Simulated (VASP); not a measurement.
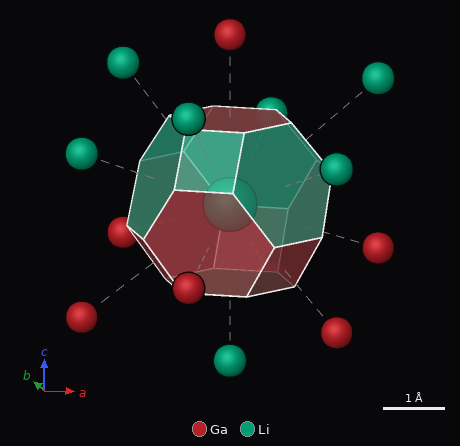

Voronoi cell (the region closer to this atom than to any other), computed from the atomic positions without radii. Central atom: Li2 (6c) in Li₃Ga₂; faces take the colour of the neighbour behind them. Source: an entry of the Crystallography Open Database, as set up for an electronic-structure calculation.

Li3Ga2, space group R-3m:H (No. 166), a = 4.367 Å, b = 4.367 Å, c = 13.896 Å, α = 90.00°, β = 90.00°, γ = 120.00°

```csv
site,Wyckoff,x,y,z
Ga,6c,0.3333,0.6667,0.8654
Li1,3a,0.0000,0.0000,0.0000
Li2,6c,0.6667,0.3333,0.9283
```

> What is the volume of this Voronoi cell?

15.3 Å³, equal to the mean volume per atom.

> How many faces does the cell have, and of which kinds?

14 faces, index ⟨0,6,0,8⟩: topologically a truncated octahedron, as in the body-centred cubic structure.

> Which neighbours share a face with the central atom?

7 Ga (50 % of the solid angle) and 7 Li (50 % of the solid angle).

The PBE single point behind this (5 atoms in its input) took 52 s (wall time) on one MPI rank of Intel Xeon 6975P-C (Granite Rapids). Launch command: `mpirun -np 1 vasp_std > vasp.out`. The host was shared, so the time is rough.
